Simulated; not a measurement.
# MgO: 8 runs along one coordinate

System: MgO (C2/c, 4 atoms in the cell).
Method: DFT r2SCAN, scalar-relativistic, plane waves, PAW, no spin polarisation.

The 8 runs differ only in the geometry, by a strain of the cell at fixed fractional positions. Against run 5, the strain is εxx = −0.01 η, εxz = η and εzz = −0.01 η. The structure derives from a Materials Project entry.

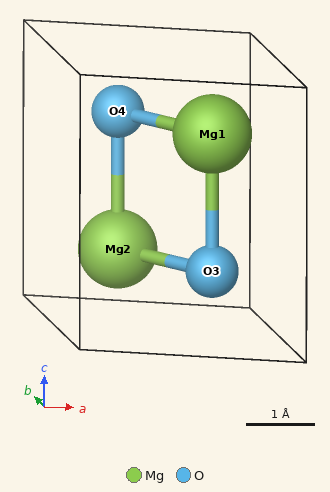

Figure 1. The structure of run 5 (ball-and-stick view of the cell of the calculation, seen slightly off an axis; atoms are numbered from 1 in the order of the input).

**Input of run 5**
```yaml
crystal:
  lattice:
    - [3.4841042127, 0.0, 0.0261307816]
    - [-1.7420521064, 3.0173227576, -0.0130653908]
    - [0.031392657, 0.0, 4.1856875957]
  atoms:
    - { symbol: Mg, position: [0.6666666667, 0.3333333333, 0.75] }
    - { symbol: Mg, position: [0.3333333333, 0.6666666667, 0.25] }
    - { symbol: O, position: [0.6666666667, 0.3333333333, 0.25] }
    - { symbol: O, position: [0.3333333333, 0.6666666667, 0.75] }
basis:
  ecutwfc: 500
kpoints:
  mp_grid: { grid: [6, 6, 6] }
hamiltonian:
  xc: r2scan
scf:
  occupations: { method: gaussian, width: 0.05 }
output:
  forces: true
  stress: true
  eigenvalues: true
```

Command:
```bash
dft run input.yaml --threads 1 --pin off --max-ram 2560MiB --backend cpu --events-out ev --progress --plain --runs-dir out
```

Lattice vectors (Å) and fractional positions of run 5:
```
   3.484104    0.000000    0.026131
  -1.742052    3.017323   -0.013065
   0.031393    0.000000    4.185688
Mg  0.666667  0.333333  0.750000
Mg  0.333333  0.666667  0.250000
O   0.666667  0.333333  0.250000
O   0.333333  0.666667  0.750000
```

Run 6 differs from it as follows:
```diff
-    - [3.4841042127, 0.0, 0.0261307816]
-    - [-1.7420521064, 3.0173227576, -0.0130653908]
-    - [0.031392657, 0.0, 4.1856875957]
+    - [3.4841042127, 0.0, 0.0435513027]
+    - [-1.7420521064, 3.0173227576, -0.0217756513]
+    - [0.0523210949, 0.0, 4.1856875957]
```

**Results, with one run withheld**

| run | strain parameter η (%) | free energy per atom, from the lowest run given (meV) | pressure (GPa) | gap on the mesh (eV) |
| --- | --- | --- | --- | --- |
| 1 | −2.7502 | 6.59 | 0.08 | 4.06 |
| 2 | −1.7501 | 1.57 | 0.04 | 4.08 |
| 3 | −0.5000 | 0.00 | 0.02 | 4.09 |
| 4 | −0.2500 | 0.31 | 0.03 | 4.09 |
| 5 | 0.0000 | 0.84 | 0.03 | 4.09 |
| 6 | 0.5000 | ? | ? | ? |
| 7 | 0.7500 | 3.66 | 0.05 | 4.07 |
| 8 | 1.0001 | 5.02 | 0.06 | 4.07 |

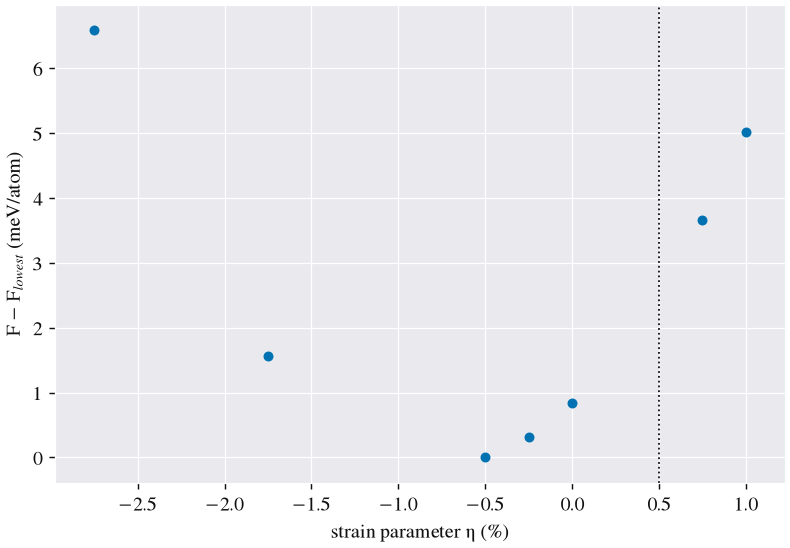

Figure 2. Free energy per atom of the runs given; the dotted line marks run 6.

Estimate the energy of run 6 from the others.

A cubic polynomial in the coordinate, fitted to the 7 runs given, misses them by under 0.01 meV per atom. With x = η + 0.5000, it reads F = −2.7151e-05 + 0.83627 x + 1.6734 x² + 7.9023e-05 x³ (meV per atom). At run 6 it gives 2.51 meV per atom, and the run itself gives 2.51. The fit has its minimum at η = −0.7499 %. The gap on the mesh lies between 4.06 eV (run 1) and 4.09 eV (run 3); run 6 has 4.08 eV. These are gaps of this functional on this mesh, which can miss the band edges; they aren't the measured gap.

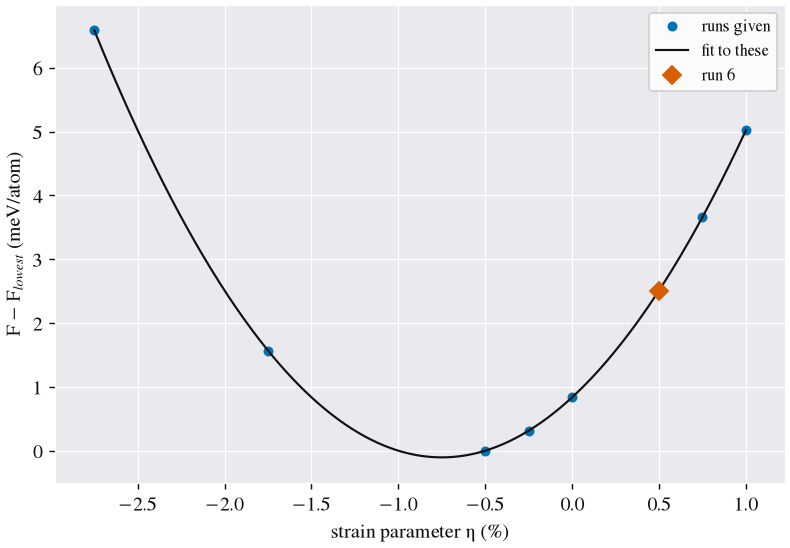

Figure 3. The fit and the withheld run.

**Output, shortened to warnings, some set-up lines, iterations and results (run 6)**
```
Basis set: ecut = 500 eV, 1125 PW (Γ), exchange–correlation on 108×108×128 points (64 copies of the dense FFT grid, shifted against one another)
Symmetry: 4 space group operations
k-points: 68 of 216
Initial density: superposition of atomic densities (neutral atoms: chi_scale 0, normalization atom), corrected by the library's trained network
[...]
SCF iter   1: F=—  HF=-4996.269489 eV  |F-HF|=—  |Δ(HF+E_count)|=         —  Δρ=9.25e-3  dr2=2.06e-2  dr2_τ=1.39e-1  ethr=1.77e-3  ⟨swp⟩=5.7  Hψ=6524  notcnv=0
SCF iter   2: F=—  HF=-4996.410845 eV  |F-HF|=—  |Δ(HF+E_count)|=   1.41e-1  Δρ=4.29e-3  dr2=2.78e-3  dr2_τ=5.13e-4  ethr=6.43e-5  ⟨swp⟩=2.9  Hψ=3387  notcnv=0
SCF iter   3: F=—  HF=-4996.411461 eV  |F-HF|=—  |Δ(HF+E_count)|=   6.16e-4  Δρ=1.03e-3  dr2=3.34e-4  dr2_τ=4.15e-5  ethr=8.69e-6  ⟨swp⟩=3.0  Hψ=2676  notcnv=0
SCF iter   4: F=—  HF=-4996.411477 eV  |F-HF|=—  |Δ(HF+E_count)|=   1.57e-5  Δρ=5.19e-4  dr2=7.91e-5  dr2_τ=1.16e-5  ethr=1.04e-6  ⟨swp⟩=2.0  Hψ=1882  notcnv=0
SCF iter   5: F=—  HF=-4996.411453 eV  |F-HF|=—  |Δ(HF+E_count)|=   2.35e-5  Δρ=3.44e-5  dr2=2.38e-7  dr2_τ=5.11e-8  ethr=2.47e-7  ⟨swp⟩=2.0  Hψ=1831  notcnv=0
SCF iter   6: F=-4996.411454 eV  HF=-4996.411454 eV  |F-HF|=9.59e-9  |Δ(HF+E_count)|=   4.58e-7  Δρ=1.09e-5  dr2=1.67e-8  dr2_τ=4.54e-9  ethr=3.13e-10  ⟨swp⟩=5.5  Hψ=5616  …
SCF 1 converged in 6 iterations: F = -4996.411454 eV  dr2 = 1.67e-8
SCF converged after 6 iterations
Free energy (F): -4996.411454 eV
Harris-Foulkes:  -4996.411454 eV  (|F-HF|=9.59e-9)
Internal energy: -4996.411454 eV  (E = F + TS)
E sigma→0 (E₀):  -4996.411454 eV
Fermi energy:    7.843451 eV
--- Per-component energies (eV) ---
  E_band       = -685.143515
  E_kinetic    = 511.740316
  E_local      = -3651.680781  (includes V_loc(G=0)·N_el)
  E_nonlocal   = 285.312532
  E_hartree    = 1302.787100
  E_xc         = -205.649164
  E_vxc        = -297.139293  (∫ρ·V_xc dr)
  E_paw        = -911.682862  (= ΣΔE_a)
  E_vpaw       = -158.418395  (= ΣTr[D̂ρ^β])
  E_aug_tail   = 0.002011  (compensation charges beyond the density's cutoff)
  E_vtau       = 19.470701  (kinetic-family band-sum trace: ∫τ·v_τ [+ j·A + Jᵃ·Aᵃ] dr)
  E_ewald      = -2327.124307
  E_core_change = -0.116298  (= ΣΔE_core)
  E_smearing   = -0.000000  (= −TS)
  E_closure    = -0.000000  (closes the sum)
  Σ components = -4996.411454   (vs F -4996.411454, Δ=0.00e0)
--- Forces (eV/Å), atoms counted from 1 ---
  atom   1  Mg     0.00000000    -0.00555644    -0.00000000
  atom   2  Mg    -0.00000000     0.00555644     0.00000000
  atom   3  O      0.00000000    -0.00502675    -0.00000000
  atom   4  O     -0.00000000     0.00502675     0.00000000
  max |Σ_I F_I| component: 0.00e0 eV/Å
--- Stress (GPa, compression-positive) ---
        0.022838       0.000000      -3.044227
        0.000000       0.050463      -0.000000
       -3.044227      -0.000000       0.056548
  P = ⅓ Tr σ = 0.0433 GPa (0.433 kbar)
```

Timing: 7 timed runs behind this (r2SCAN single point; inputs of 4 atoms) took 6.6 to 7.8 s of wall time each (median 6.7 s), on one thread of Arm Neoverse V2. The hosts were shared, so the times are rough. The program was a development build.
